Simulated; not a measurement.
This input was run:

```
crystal:
  lattice:
    - [5.117095, 0.0, 0.0]
    - [-2.558548, 4.431535, 0.0]
    - [-2.558548, 1.477178, 4.831696]
  atoms:
    - { symbol: F, position: [0.25, 0.083, 0.751] }
    - { symbol: F, position: [0.917, 0.416, 0.751] }
    - { symbol: F, position: [0.584, 0.75, 0.751] }
    - { symbol: F, position: [0.75, 0.917, 0.249] }
    - { symbol: F, position: [0.083, 0.584, 0.249] }
    - { symbol: F, position: [0.416, 0.25, 0.249] }
    - { symbol: Cd, position: [0.5, 0.5, 0.5] }
    - { symbol: Pd, position: [0.0, 0.0, 0.0] }
  symmetry: { tolerance: 0.0003 }
kpoints:
  mp_grid: { grid: [6, 6, 6], shift: [0, 0, 0] }
  band_path:
    path:
      - [0.0, 0.0, 0.0]
      - [0.0, 0.0, -0.5]
      - [-0.27102081, -0.27102081, -0.5]
      - [-0.27102081, -0.45795838, -0.22897919]
      - [-0.5, 0.0, 0.0]
      - [0.0, 0.0, 0.0]
      - [-0.36448959, -0.36448959, 0.0]
      - [-0.27102081, -0.36448959, -0.36448959]
      - [0.0, -0.5, -0.5]
      - [0.0, 0.0, 0.0]
    npoints: 6
magnetization:
  spin_polarized: false
scf:
  occupations: { method: fermi_dirac, width: 0.1329 }
  lower_state_search: "off"
  max_iter: 200
hamiltonian:
  pseudopotentials: { kind: paw }
  xc: r2scan
basis:
  ecutwfc: 500
  fft_grid_basis: typed
output:
  forces: true
  stress: true
  eigenvalues: true
  bader: true
  populations: true
  elf: true
  write_potential: true
  volumetric_format: npy
  dos:
    e_range: [-12, 8]
    de: 0.05
    projected: { site_lists: { Cd: [Cd], F: [F], Pd: [Pd] } }
checkpoint:
  read: saved_state
```

What Bader charges does it give?

The Bader charges are Pd +1.73 e, Cd +1.63 e and F −0.56 e. Summed over the cell, Pd gives up most (1.7 e) and F takes most (3.4 e).

The atoms aren't at rest in this cell (largest force 2.7 eV/Å), so the relaxed material can differ. The cell is at −5 GPa in this functional.

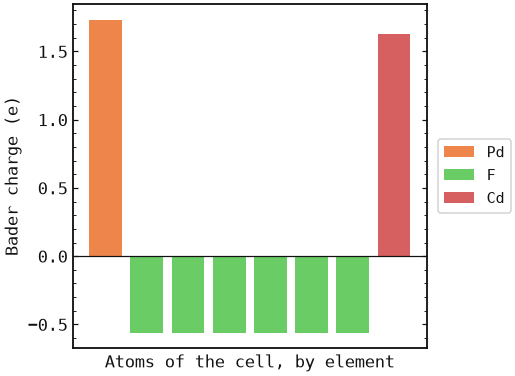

Bader charges of the atoms (positive: electrons lost).

Figure made from data computed with an electronic-structure code.

Cost: the run behind this (8 atoms in its input) took 1.8 min (wall time) on one thread (processor not recorded). The program was a development build.
